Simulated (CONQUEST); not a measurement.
# A series of single points on GaN

System: GaN (F-43m, 4 atoms in the cell).
Method: Kohn-Sham DFT of a periodic cell, PBE, PseudoDojo NC PBE, no spin polarisation (CONQUEST 1.3).

The 7 runs differ only in the geometry, by an even scaling of the cell at fixed fractional positions. The structure derives from a Materials Project entry.

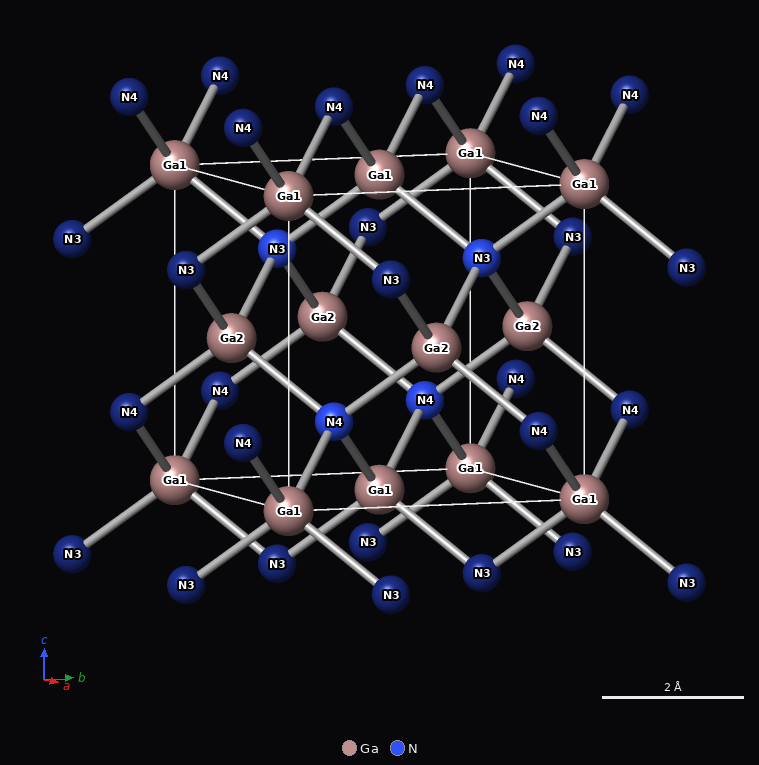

Figure 1. The structure of run 4 (ball-and-stick view of the cell 2 times as large as that of the calculation, set on its symmetry axes, seen slightly off an axis; neighbours outside the cell are drawn fainter; atoms are numbered from 1 in the order of the input).

### Input of run 4
```
IO.Title GaN
IO.Coordinates coords.dat
IO.FractionalAtomicCoords T
IO.Iprint 2
IO.Iprint_init 1
General.NumberOfSpecies 2
General.PseudopotentialType hamann
AtomMove.TypeOfRun static
AtomMove.FullStress T
Grid.PointsAlongX 36
Grid.PointsAlongY 36
Grid.PointsAlongZ 48
DM.SolutionMethod diagon
Diag.MPMesh T
Diag.GammaCentred T
Diag.MPMeshX 8
Diag.MPMeshY 8
Diag.MPMeshZ 6
Diag.kT 0.00183747
minE.SCTolerance 1e-6
SC.MaxIters 100
IO.AtomChargeOutput T
%block ChemicalSpeciesLabel
1 69.720 Ga
2 14.010 N
%endblock
```

Command:
```bash
Conquest
```

Lattice vectors (Å) and fractional positions of run 4:
```
   3.186931    0.000000    0.000000
   0.000000    3.186931    0.000000
   0.000000    0.000000    4.507001
Ga  0.000000  0.000000  0.000000
Ga  0.500000  0.500000  0.500000
N   0.000000  0.500000  0.750000
N   0.500000  0.000000  0.250000
```

Run 5 has the same physical settings and fractional positions; its lattice vectors (Å) are:
```
   3.208037    0.000000    0.000000
   0.000000    3.208037    0.000000
   0.000000    0.000000    4.536850
```

### Results, with one run withheld

```csv
run,volume per atom (Å³),"free energy per atom, from the lowest run given (meV)",pressure (GPa),gap on the mesh (eV)
1,10.757,81.11,23.35,2.28
2,10.986,51.20,18.28,2.13
3,11.215,29.28,12.35,1.99
4,11.444,14.19,8.66,1.84
5,11.673,?,?,?
6,11.902,0.00,1.53,1.57
7,12.131,0.38,−1.94,1.44
```

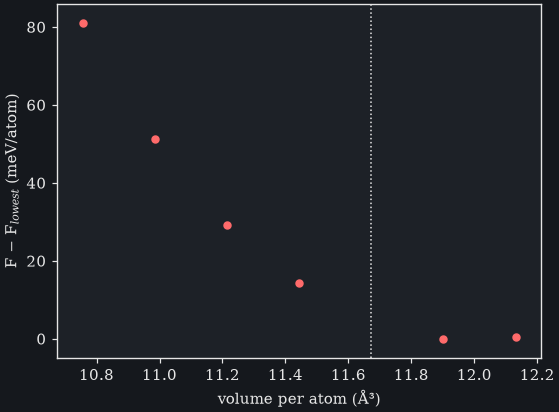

Figure 2. Free energy per atom of the runs given; the dotted line marks run 5.

Fit the runs given and predict run 5.

A cubic polynomial in V^(−2/3) (the Birch–Murnaghan form), fitted to the 6 runs given, misses them by at most 0.20 meV per atom. With x = V^(−2/3) − 0.19755 Å⁻², it reads F = 17.105 + 5166.7 x + 3.9832e+05 x² + 2.1271e+06 x³ (meV per atom). At run 5 it gives 4.53 meV per atom, and the run itself gives 4.52. The slope of the fit gives a pressure −dF/dV of 4.75 GPa there, and the run prints 4.95 GPa. The two needn't agree exactly: the fit is approximate, and the printed stress carries an error of its own. The fit has its minimum at 12.009 Å³ per atom, where V d²F/dV² gives 153 GPa: the bulk modulus at this level, since symmetry fixes the shape and the positions. The gap on the mesh goes, without turning, from 2.28 eV in run 1 to 1.44 eV in run 7; run 5 has 1.70 eV. These are gaps of this functional on this mesh, which can miss the band edges; they aren't the measured gap.

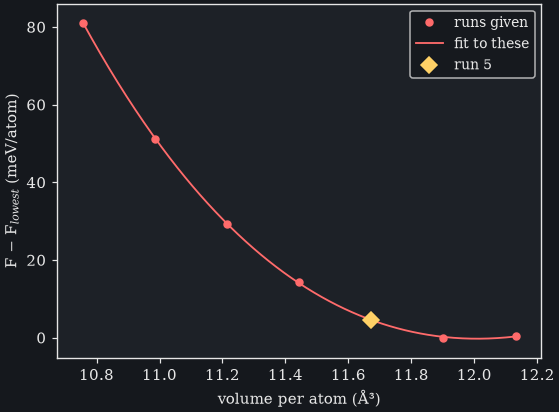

Figure 3. The fit and the withheld run.

### Some lines of the output (run 5)
```
[...]
      Using Fermi-Dirac smearing
          DFT Total Energy                 :      -173.472845028011506 Ha
          DFT Total Energy                 :      -173.668768233435344 Ha
          Free Energy (E-TS)               :      -173.718175186506926 Ha
          DFT Total Energy                 :      -173.717673418037663 Ha
          DFT Total Energy                 :      -173.717957745802039 Ha
          DFT Total Energy                 :      -173.717964458224515 Ha
          DFT Total Energy                 :      -173.717964499583076 Ha
          DFT Total Energy                 :      -173.717964502243461 Ha
      |* DFT total energy        =      -173.717964502243461 Ha
    force: Average pressure:      4.95460730 GPa
```

Notes: With a small basis of atomic orbitals these values can differ much from converged plane-wave results.

Cost: 7 timed runs behind this (PBE equation of state) needed 74 to 86 s of wall time each (median 84 s), on one thread of AMD EPYC 9R45 (Zen 5). The hosts were shared, so the times are rough.
